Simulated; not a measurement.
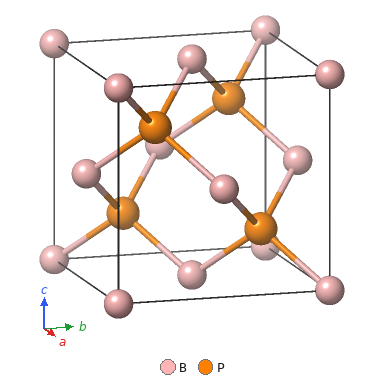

System: BP, space group F-43m (No. 216). The picture shows the conventional cell.

Structure:
```cif
data_structure
_symmetry_space_group_name_H-M 'P 1'
_symmetry_Int_Tables_number 1
_cell_length_a 3.1156
_cell_length_b 3.1156
_cell_length_c 3.1156
_cell_angle_alpha 60.000
_cell_angle_beta 60.000
_cell_angle_gamma 60.000
_cell_volume 21.39
loop_
_atom_site_label
_atom_site_type_symbol
_atom_site_fract_x
_atom_site_fract_y
_atom_site_fract_z
_atom_site_occupancy
B1 B 0.00000 0.00000 0.00000 1
P1 P 0.75000 0.75000 0.75000 1
```

How it was computed, with an electronic-structure code: optical phonons of an insulator on the approach to the zone centre along x, y and z with the field of polar modes, imaginary frequencies are negative; plane waves with PAW datasets. Level: PBEsol, no spin polarisation.

```csv
setting,value
wave cutoff,420 eV
k mesh,10×10×10
occupations,fixed
pressure,15 GPa
```

Describe the result: the polar optical modes, transverse and longitudinal, approaching the zone centre along x.

The transverse (TO, twofold) lines lie at 875.5 and the longitudinal (LO) ones at 887.2 cm⁻¹, the same along x, y and z by the cubic symmetry.

```csv
at,frequency (cm⁻¹),degeneracy,dipole strength ((D/Å)²/amu)
x,875.5,2,3.84
x,887.2,1,1.92
```

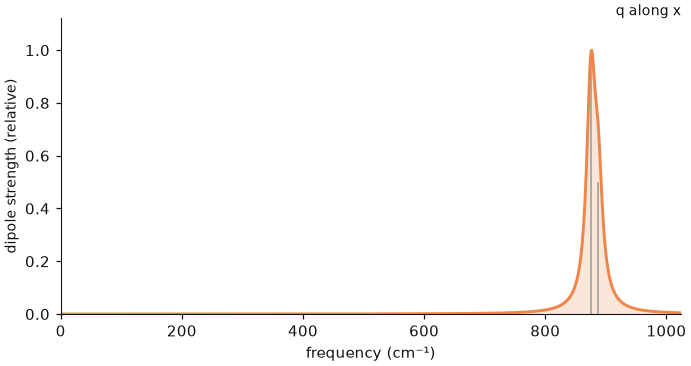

Lines are broadened by Lorentzians of 18 cm⁻¹ full width; the spectrum is scaled to its strongest line.

Limits of the calculation: a crossing between the sampled k points may be missed; response not fully shown to be converged on the k mesh.

Run time: the PBEsol phonon run behind this took 18 s of wall time on one thread of AMD EPYC 7R43 (Zen 3), with a peak memory of 0.51 GiB. Command: `dft run input.yaml --threads 1 --pin off --max-ram 3072MiB --backend cpu --events-out ev --progress --plain --runs-dir out`. The host was shared, so the time is rough. The program was a development build.
